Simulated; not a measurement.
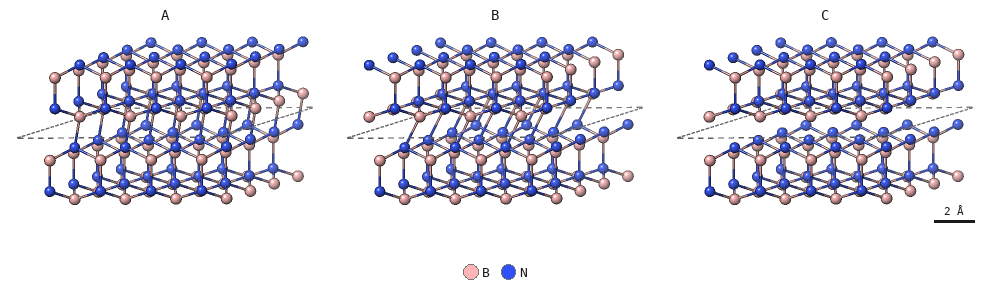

A scan of solid BN (P6_3mc) along one coordinate. The picture is a ball-and-stick view of the layers on both sides of the dashed plane, seen from the side, nearly along that plane.

Level of theory: DFT PBEsol, scalar-relativistic, plane waves, PAW. (plane-wave cutoff 420 eV; k-point mesh 10 × 10 × 2; occupations gaussian; smearing width 0.05 eV; no spin polarisation). Energies (free energies at the smearing named) are counted from the relaxed crystal.

### What is being scanned?

The crystal above a cut along the (0 0 1) plane of the conventional cell (between a plane of N below and one of B above, 1.57 Å apart) is slid rigidly by fractions of an in-plane lattice vector 2.54 Å long (a generalised stacking fault). In the frames the slip is 0.10 (A), 0.30 (B), 0.50 (C). One cut stands in each cell, which starts 12.6 Å high; nothing is relaxed, and the dashed outline marks the cut. Their energies are 530 mJ/m², 4370 mJ/m², 7798 mJ/m².

Run times: 6 of the runs behind this (PBEsol single point; inputs of 12 atoms) took 1.4 to 6.8 s of wall time each (median 4.7 s), on 2 threads of Intel Xeon 6975P-C (Granite Rapids). The hosts were shared, so the times are rough. The program was a development build.
